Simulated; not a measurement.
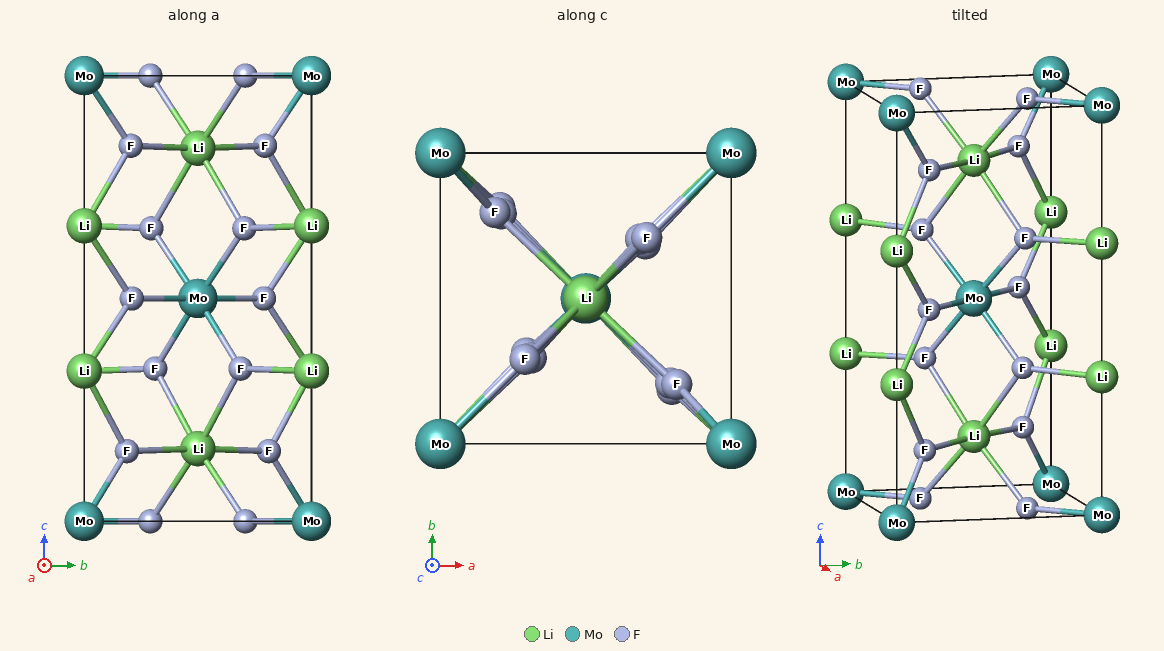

View along the a axis, along the c axis and slightly off an axis, drawn as a ball-and-stick model. The frame is the conventional unit cell; atoms at its boundary are shown with their periodic copies.

Cell constants: a = 4.686 Å, b = 4.686 Å, c = 9.191 Å, α = 90.00°, β = 90.00°, γ = 90.00°.

Contacts drawn as bonds: F–Li up to 2.41 Å, F–Mo up to 2.45 Å (cut-off distances).

### What composition does the cell have?

Li2MoF6. The cell holds 4 Li, 2 Mo, 12 F, counting shared atoms by their share.

### Space group?

P4_22_12 (No. 94), with Li on 4c, Mo on 2a, F on 8g and F on 4e.

### What does the coordination shell of F look like?

Two Li and one Mo (about 2.0 to 2.1 Å to Li, 1.9 Å to Mo).

### Which atoms are bonded to Mo?

Six F in an octahedral arrangement at about 1.9 Å.

### Describe the bonded network.

With all bonds counted the structure is a three-dimensional framework. Leaving out the bonds to Li, what remains is separate MoF6 groups.

Provenance: a structure as deposited in the Crystallography Open Database. Earlier steps of the study may have refined or changed the cell and positions. A calculation with the program used it as input.

At this level of theory the cell isn't at rest (compressed, at 6 GPa and force components up to 0.7 eV/Å), so its distances can differ from those at equilibrium, the more so the softer the solid.

The run behind this (18 atoms in its input) took 84 s on one thread of Arm Neoverse V2. Launch command: `dft run input.yaml --threads 1 --pin off --max-ram 3072MiB --backend cpu --events-out ev --progress --plain --runs-dir out`. The host was shared, and the program was a development build.
